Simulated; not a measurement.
MgSe, space group P6_3mc (No. 186), a = 4.064 Å, b = 4.064 Å, c = 6.408 Å, α = 90.00°, β = 90.00°, γ = 120.00°

```tsv
site	Wyckoff	x	y	z
Mg	2b	0.6667	0.3333	0.4946
Se	2b	0.6667	0.3333	0.8804
```

Origin: the end point of a relaxation at a target pressure of 10 GPa with the program, DFT PBE, scalar-relativistic, plane waves, PAW.

### Describe the coordination of Mg.

MgSe4: an essentially ideal tetrahedron (coordination number 4, S = 0.04; next best see-saw, S = 9.3). Bonds: 3 × Mg–Se 2.46 Å and 1 × Mg–Se 2.47 Å. The next neighbour, not counted, lies at 3.94 Å.

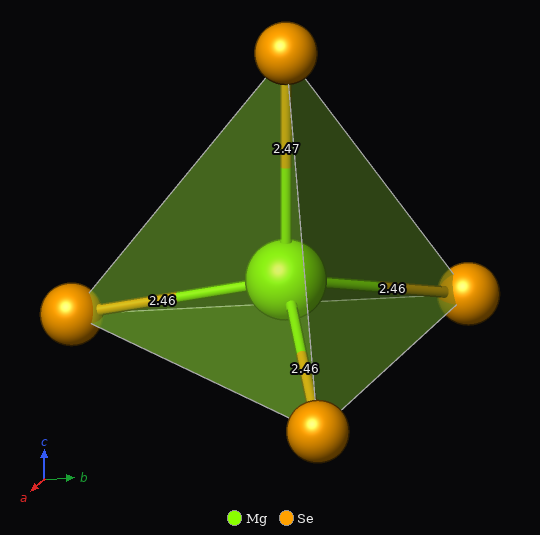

The polyhedron about Mg. The shape measure S (0 to 100) is the computed least-squares distance from an ideal polyhedron; S = 0 means ideal.

Run time: the run behind this (4 atoms in its input) needed 25 s of wall time on one thread of Intel Xeon Platinum 8259CL (Skylake/Cascade Lake), with a peak memory of 0.41 GiB. The host was shared with other jobs. The program was a development build.
